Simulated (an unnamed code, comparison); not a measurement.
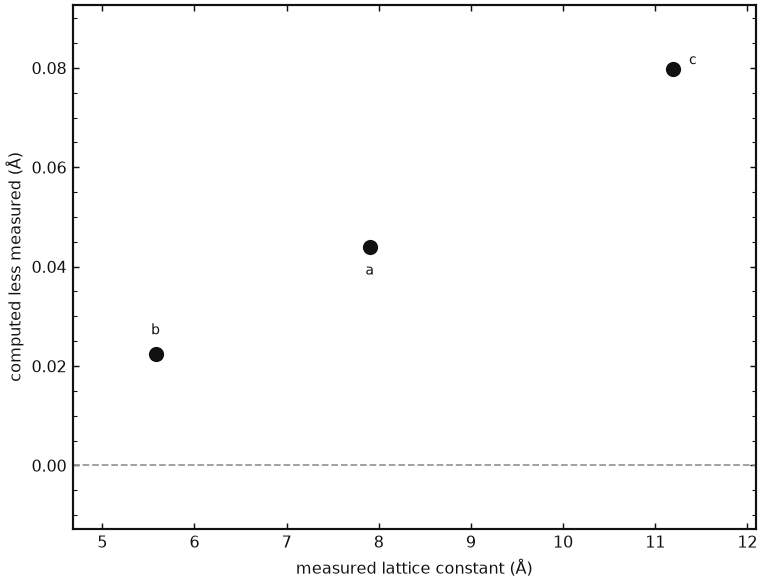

The picture above shows the comparison of calculated and measured values of the lattice constant for Au₂Pb, space group Pbcn (No. 60). The deviations are plotted against the measured values.

Calculation (unnamed code): density functional and related methods for the ideal system with static nuclei, beside a published experiment.

measurement temperature 6.76 K; method PBEsol; wave cutoff 420 eV; k mesh 6x6x4.

The measurement: synchrotron powder X-ray diffraction, Rietveld; powder.

### How well does the calculation follow the measurement?

The mean deviation, computed less measured, is 0.05 Å and the mean absolute deviation 0.05 Å; every computed value is too high.

### Which value is missed most?

The largest miss is that of c: 11.27 computed against 11.19 Å measured.

Notes kept with the whole set of runs made for this paper; some concern runs or levels that aren't shown here:
- Cells, moduli and phonons were computed without spin-orbit coupling.
- Plain PBE (with or without D3, U or spin-orbit coupling) is not among the levels shown.
- r2SCAN is not among the levels shown.

Cost: 6 of the runs behind this (unnamed code; inputs of 24 atoms) took 18 s to 11 min of wall time each (median 5.1 min), on 8 threads of Intel Xeon at 2.5 GHz (Skylake/Cascade Lake). The hosts were shared, so the times are rough. The unnamed code was a development build.
